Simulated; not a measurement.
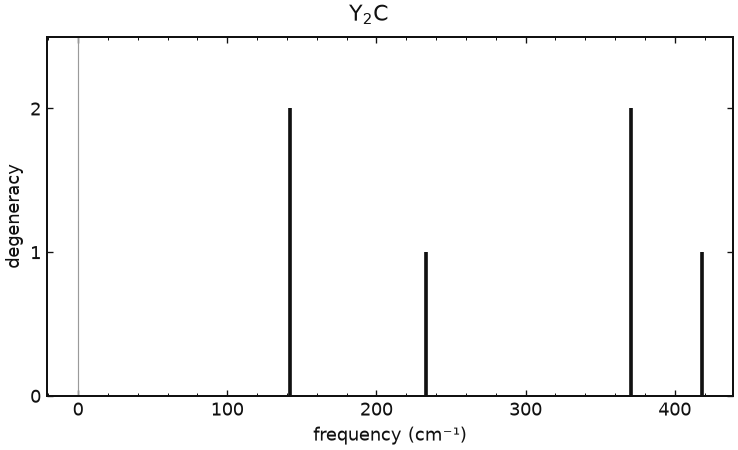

Method: harmonic phonon frequencies at the zone centre with atoms at rest in the given cell, without the long-range term of polar modes, the three translations left out, imaginary frequencies are negative; plane waves with PAW datasets, Γ-centred k mesh. Level: LDA, no spin polarisation.

| setting | value |
| --- | --- |
| wave cutoff | 420 eV |
| k mesh | 12×12×12 |
| occupations | Fermi–Dirac |
| smearing width | 0.15 eV |
| volume relative to the relaxed cell | 0.98 |
| phonon method | linear response |

Structure:
```
Y C
1.0
     1.75659    1.01417    5.96105
    -1.75659    1.01417    5.96105
     0.00000   -2.02833    5.96105
Y C
2 1
Cartesian
  0.0000 0.0000 4.6372
  0.0000 0.0000 13.2459
  0.0000 0.0000 0.0000
```

**Figure.** Zone-centre optical phonon frequencies (the three acoustic modes are left out) for Y₂C, space group R-3m (No. 166).

No frequency is imaginary, so the structure is stable to these displacements (zone-boundary modes weren't tested here). The highest mode lies at 418.3 cm⁻¹. The optical modes lie at 141.8 (×2), 233.4, 371.0 (×2), 418.3 cm⁻¹.

Keep in mind: metal sensitive to the k mesh.

The LDA phonon run behind this took 7.2 min (wall time) on one thread of Arm Neoverse V1, with a peak memory of 1.7 GiB. Command: `dft run input.yaml --threads 1 --pin off --max-ram 3072MiB --backend cpu --events-out ev --progress --plain --runs-dir out`. The host was shared with other jobs. The program was a development build.
